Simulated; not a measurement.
# Ba2N: LAPW beside PAW, part 2 of 2

The same cell of Ba2N is computed with LAPW, all electrons, frozen-core PAW and all-electron PAW on datasets made for the crystal, to set the results side by side.

DFT PBE; a database cell (COD). «Crystal datasets» are all-electron PAW datasets made for this crystal. The steps go on from the part before.

### Step 3. Frozen-core PAW

input.yaml

```yaml
crystal:
  lattice:
    - [1.9953990947, 1.1520442045, 7.35967]
    - [-1.9953990947, 1.1520442045, 7.35967]
    - [0.0, -2.3040884089, 7.35967]
  atoms:
    - { symbol: Ba, position: [0.2669, 0.2669, 0.2669] }
    - { symbol: Ba, position: [0.7331, 0.7331, 0.7331] }
    - { symbol: "N", position: [0.0, 0.0, 0.0] }
kpoints:
  mp_grid: { grid: [7, 7, 7] }
  band_path:
    path:
      - [0.0, 0.0, 0.0]
      - [0.5, 0.5, 0.5]
      - [0.8169979118, 0.1830020882, 0.5]
      - [0.5, -0.1830020882, 0.1830020882]
      - [0.5, 0.0, 0.0]
      - [0.0, 0.0, 0.0]
      - [0.3415010441, -0.3415010441, 0.0]
      - [0.6584989559, 0.0, 0.3415010441]
      - [0.5, 0.0, 0.5]
    npoints: 8
scf:
  occupations: { method: fermi_dirac, width: 0.01 }
hamiltonian:
  xc: pbe
  pseudopotentials: { kind: paw }
output:
  forces: true
  stress: true
  eigenvalues: true
  efg: { contact_densities: true }
  populations: true
  bader: true
  dos: { projected: true, de: 0.2, e_range: [-14, 8] }
```

Log:

```text
basis.fft_grid_basis auto: the FFT boxes are laid along the combinations [[1, 0, -1], [0, 1, -1], [0, 0, 1]] of the cell's own vectors, 3.991, 3.991 and 7.712 Å long. The dense box has 27×27×54 points. Along the cell's own vectors, as sized, it would have 54×54×54, 4.00 times as many. Of the 12 symmetry operations that the crystal satisfies within crystal.symmetry.tolerance (time reversal apart; of a slab, those that keep its plane) the dense box along the cell's own vectors carries 12, and the one as laid loses 8 of those. basis.fft_grid_basis: typed keeps the cell's own vectors: state it where this run's energies or levels are differenced outside the engine with another run's, or held beside a run that keeps those vectors.
Ba: output.efg is read without spin–orbit coupling, which moves field gradients at and beside such atoms by some per cent and up to a factor of two; PAW files take it under magnetization.noncollinear and magnetization.spin_orbit
Engine: dft
Pseudopotentials: kind: paw
Pseudopotential: Ba, paw, valence charge 10, recommended cutoff 420 eV (normal)
Pseudopotential: N, paw, valence charge 5, recommended cutoff 420 eV (normal)
Functional definition: PBE
  parameter kappa = 0.804
  parameter beta = 0.06672455060314922
  exchange = pbe_x(kappa = kappa, mu = beta*pi^2/3)
  correlation = pbe_c(beta = beta)
Crystal: 3 atoms, lattice volume = 101.510 Å³
Basis set: ecut = 420 eV, 1987 PW (Γ), FFT grids on a1−a3, a2−a3, a3, exchange–correlation on 54×54×108 points (8 copies of the dense FFT grid, shifted against one another)
Bands: 17, of which v1, the nominal top of the filled ones, is band 13 counted from 1 (12 counted from 0)
Symmetry: 12 space group operations
Space group: R-3m (ITA 166), of the structure as read, at distance tolerance 4.7e-5 Å
k-points: 44 of 343
Non-local potential: Ba, projectors of the file, l = 0: 3, l = 1: 2, l = 2: 2, l = 3: 2
Non-local potential: N, projectors of the file, l = 0: 2, l = 1: 2, l = 2: 1
PAW form: soft (Blöchl's): semilocal exchange-correlation on the pseudo side does not see the compensation charge
PAW one-centre angular grid: Ba, 194 points (default); XC on 64 Gauss nodes
PAW one-centre angular grid: N, 110 points (default); XC on 64 Gauss nodes
Initial density: superposition of atomic densities (neutral atoms: chi_scale 0, normalization atom), corrected by the library's trained network
Initial wavefunctions: pseudopotential atomic-orbital guess
Functional: x = pbe(κ = 0.804, μ = 0.2195149727645171), c = pbe(β = 0.06672455060314922)
SCF iter   1: F=—  HF=-12284.394309 eV  |F-HF|=—  |Δ(HF+E_count)|=         —  Δρ=4.83e-3  dr2=4.89e-2  ethr=1.77e-3  ⟨swp⟩=7.8  Hψ=4799  notcnv=0
preconditioner: auto → Kerker (q_TF=auto, 2.160 Å⁻¹)  [metal: Δε(μ)=0.018 eV  Ē_g=10.996 eV  σ=0.010 eV  W_gap=0.41  n_scr=22 (ndim 8)  ℏωp=16.9 eV  f_vac=0.000  D(μ)=4.32/eV (n_scr^D=36)]
SCF iter   2: F=—  HF=-12284.387196 eV  |F-HF|=—  |Δ(HF+E_count)|=   7.11e-3  Δρ=2.46e-3  dr2=5.74e-3  ethr=1.96e-4  ⟨swp⟩=2.3  Hψ=1443  notcnv=0  defer=5
SCF iter   3: F=—  HF=-12284.386417 eV  |F-HF|=—  |Δ(HF+E_count)|=   7.79e-4  Δρ=8.61e-4  dr2=2.46e-3  ethr=2.30e-5  ⟨swp⟩=2.1  Hψ=1093  notcnv=0  defer=5
SCF iter   4: F=—  HF=-12284.386259 eV  |F-HF|=—  |Δ(HF+E_count)|=   1.58e-4  Δρ=1.98e-4  dr2=1.09e-4  ethr=9.83e-6  ⟨swp⟩=3.9  Hψ=1415  notcnv=0  defer=5
SCF iter   5: F=—  HF=-12284.386268 eV  |F-HF|=—  |Δ(HF+E_count)|=   8.49e-6  Δρ=8.02e-5  dr2=1.68e-5  ethr=4.34e-7  ⟨swp⟩=1.7  Hψ=794  notcnv=0  defer=5
SCF iter   6: F=—  HF=-12284.386277 eV  |F-HF|=—  |Δ(HF+E_count)|=   9.55e-6  Δρ=1.96e-5  dr2=1.06e-6  ethr=6.73e-8  ⟨swp⟩=2.3  Hψ=1082  notcnv=0  defer=5
SCF iter   7: F=-12284.386277 eV  HF=-12284.386277 eV  |F-HF|=9.23e-9  |Δ(HF+E_count)|=   1.79e-7  Δρ=5.79e-6  dr2=6.44e-8  ethr=4.00e-10  ⟨swp⟩=4.8  Hψ=3852  notcnv=0
SCF 1 converged in 7 iterations: F = -12284.386277 eV  dr2 = 6.44e-8
NSCF: frozen V_eff on 65 k-points
SCF converged after 7 iterations
Free energy (F): -12284.386277 eV
Harris-Foulkes:  -12284.386277 eV  (|F-HF|=9.23e-9)
Internal energy: -12284.385073 eV  (E = F + TS)
E sigma→0 (E₀):  -12284.385675 eV
Entropy (-TS):   -0.001204 eV (-0.401 meV/atom)
Fermi energy:    8.274734 eV
--- Per-component energies (eV) ---
  E_band       = -102.576454
  E_kinetic    = 466.896323
  E_local      = -1191.416140  (includes V_loc(G=0)·N_el)
  E_nonlocal   = 160.593062
  E_hartree    = 450.120554
  E_xc         = -397.181442
  E_vxc        = -349.008535  (∫ρ·V_xc dr)
  E_paw        = -10578.435871  (= ΣΔE_a)
  E_vpaw       = -89.885805  (= ΣTr[D̂ρ^β])
  E_aug_tail   = 0.000085  (compensation charges beyond the density's cutoff)
  E_ewald      = -1194.961643
  E_smearing   = -0.001204  (= −TS)
  E_closure    = -0.000000  (closes the sum)
  Σ components = -12284.386277   (vs F -12284.386277, Δ=0.00e0)
--- Forces (eV/Å), atoms counted from 1 ---
  atom   1  Ba     0.00000000    -0.00000000    -0.16422583
  atom   2  Ba     0.00000000     0.00000000     0.16422583
  atom   3  N      0.00000000     0.00000000     0.00000000
  max |Σ_I F_I| component: 2.31e-18 eV/Å
--- Stress (GPa, compression-positive) ---
        0.691953       0.000000       0.000000
        0.000000       0.691953       0.000000
        0.000000       0.000000       1.785101
  P = ⅓ Tr σ = 1.0563 GPa (10.563 kbar)
--- PAW observables at the nuclei: V_zz in 10²¹ V/m², potentials from the cell's mean, atoms counted from 1 ---
  atom   1  Ba V_zz =    -5.642111   η = 0.0000   by run symmetry: allowed
            electrostatic potential = -9622.491096 V   contact ρ = 2065487.226580 e/Å³
  atom   2  Ba V_zz =    -5.642111   η = 0.0000   by run symmetry: allowed
            electrostatic potential = -9622.491096 V   contact ρ = 2065487.226580 e/Å³
  atom   3  N  V_zz =    +0.125065   η = 0.0000   by run symmetry: allowed
            electrostatic potential = -516.731191 V   contact ρ = 1417.396414 e/Å³
--- Band table (eV; the first three rows and the last of 44) ---
  k-point 0: bands = ["-19.9346", "-19.7424", "-6.4823", "-4.7138", "-4.7138", "-4.6260", "-4.5854", "-4.5854", "-2.9457", "5.3567", "6.1187", "6.1187", "6.6751", "9.9820", "10.1924", "10.6412", "10.6412"]
  k-point 1: bands = ["-19.9034", "-19.7283", "-6.4523", "-5.0101", "-4.8167", "-4.7950", "-4.6017", "-4.6011", "-2.8320", "5.6483", "5.8885", "6.2174", "7.3134", "9.5235", "10.2086", "10.4575", "10.9144"]
  k-point 2: bands = ["-19.8282", "-19.7002", "-6.4877", "-5.4730", "-5.0926", "-4.9467", "-4.6610", "-4.6495", "-2.8037", "5.7803", "6.3911", "6.4327", "7.8414", "8.8985", "9.9805", "10.6821", "11.0935"]
  k-point 43: bands = ["-19.8989", "-19.7332", "-6.4127", "-5.0300", "-4.8020", "-4.7949", "-4.6739", "-4.6012", "-2.8016", "5.5834", "6.1001", "6.2185", "7.4469", "9.2004", "9.5507", "10.7768", "11.0550"]
--- Löwdin populations: 3 sites ---
  site symbol       q [e]
     0     Ba      8.5949
     1     Ba      8.5949
     2      N      6.7162
  spilling = 0.043760 (of n_electrons = 25.000000)
--- Bader charges: 3 sites ---
  site symbol  charge [e]  shift [e]
     0     Ba      0.8674     0.0000
     1     Ba      0.8674     0.0000
     2      N     -1.7347     0.0000
  estimated error of the sums over rays = 1.5e-4 e
```

It took 14 s on 1 thread, shared host.

Result: pressure 1.06 GPa; no gap; largest force 0.164 eV/Å; Vzz Ba1 -5.64 (η = 0.00), N3 0.13 (η = 0.00) (10²¹ V/m²).

```csv
atom,Bader charge (e),basin volume (Å³)
Ba1,+0.87,41.13
N3,-1.73,19.25
```

### Step 4. All-electron PAW on datasets made for the crystal

input.yaml, as its differences from that of step 3:

```diff
@@ -27,3 +27,3 @@
   xc: pbe
-  pseudopotentials: { kind: paw }
+  pseudopotentials: { kind: all_electron, datasets: crystal }
 output:
@@ -33,4 +33 @@
   efg: { contact_densities: true }
-  populations: true
-  bader: true
-  dos: { projected: true, de: 0.2, e_range: [-14, 8] }
```

Log, shortened:

```text
[...]
Ba: output.efg is read without spin–orbit coupling, which moves field gradients at and beside such atoms by some per cent and up to a factor of two; PAW files take it under magnetization.noncollinear and magnetization.spin_orbit
[...]
[... 1 set-up line as earlier in the session ...]
Pseudopotential: Ba, paw, valence charge 10, recommended cutoff 260 eV (normal), Koelling and Harmon's equation, gaussian nucleus
Pseudopotential: N, paw, valence charge 5, recommended cutoff 260 eV (normal), Koelling and Harmon's equation, gaussian nucleus
[... 1 set-up line as earlier in the session ...]
[...]
Crystal: 3 atoms, lattice volume = 101.510 Å³
Basis set: ecut = 260 eV, 973 PW (Γ), FFT grids on a1−a3, a2−a3, a3, exchange–correlation on 48×48×90 points (8 copies of the dense FFT grid, shifted against one another)
Bands: 17, of which v1, the nominal top of the filled ones, is band 13 counted from 1 (12 counted from 0)
[...]
--- Stress (GPa, compression-positive) ---
        0.698240       0.000000       0.000000
        0.000000       0.698240       0.000000
        0.000000       0.000000       1.791721
  P = ⅓ Tr σ = 1.0627 GPa (10.627 kbar)
--- PAW observables at the nuclei: V_zz in 10²¹ V/m², potentials from the cell's mean, atoms counted from 1 ---
  atom   1  Ba V_zz =    -5.645028   η = 0.0000   by run symmetry: allowed
            electrostatic potential = -9622.438037 V   contact ρ = 2065126.682554 e/Å³
  atom   2  Ba V_zz =    -5.645028   η = 0.0000   by run symmetry: allowed
            electrostatic potential = -9622.438037 V   contact ρ = 2065126.682554 e/Å³
  atom   3  N  V_zz =    +0.127686   η = 0.0000   by run symmetry: allowed
            electrostatic potential = -516.802814 V   contact ρ = 1417.657206 e/Å³
--- Band table (eV; the first three rows and the last of 44) ---
  k-point 0: bands = ["-17.6420", "-17.4499", "-4.1888", "-2.4205", "-2.4205", "-2.3332", "-2.2919", "-2.2919", "-0.6506", "7.6505", "8.4126", "8.4126", "8.9693", "12.2763", "12.4866"]
[...]
```

Run time: 9.2 s. Hardware: 1 thread, shared host.

In short: pressure 1.06 GPa; no gap; largest force 0.166 eV/Å; Vzz Ba1 -5.65 (η = 0.00), N3 0.13 (η = 0.00) (10²¹ V/m²).

```csv
atom,contact density (e/Å³)
Ba1,2065127
N3,1417.657
```

### Step 5. Side by side

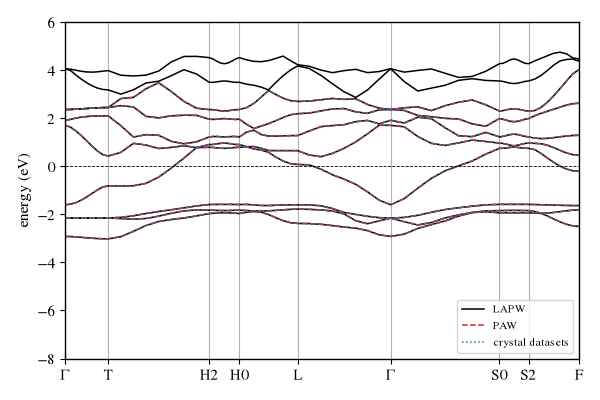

Bands of 3 runs (LAPW; PAW; crystal datasets) drawn together, counted from each run's Fermi level.

```
          method  pressure (GPa)  largest force (eV/Å)  Vzz Ba1 (10²¹ V/m²)  Vzz N3 (10²¹ V/m²)  SCF cycles, all passes
            LAPW            1.06                 0.165                    –                   –                      12
             PAW            1.06                 0.164                -5.64                0.13                       7
crystal datasets            1.06                 0.166                -5.65                0.13                      13
```

### Step 6. Summary of results

What follows sums up all 2 parts.

```
           quantity                                               value
           pressure      LAPW 1.06, PAW 1.06, crystal datasets 1.06 GPa
         gap (LAPW)                                                none
      largest force  LAPW 0.165, PAW 0.164, crystal datasets 0.166 eV/Å
Bader charges (PAW)                               Ba1 +0.87, N3 -1.73 e
```

In words: The pressure of 1.1 GPa pushes the cell to expand, with the atoms held in place. The count of 61 electrons in bands leaves a band partly filled, so there is no gap. The field gradient at Ba1, the largest by crystal datasets, is -5.64 by PAW and -5.65 by crystal datasets (10²¹ V/m²), within 5 %. Spin–orbit coupling is left out, which moves gradients at and beside heavy atoms by some per cent and at worst by a factor of two. In pressure, PAW differs from LAPW by less than 0.01 GPa. The forces differ by at most 1 meV/Å in a component, on a largest force of 0.165 eV/Å. Spin-orbit coupling is left out, though the cell holds Ba; in elements this heavy it can shift bands and gaps by tenths of an eV.
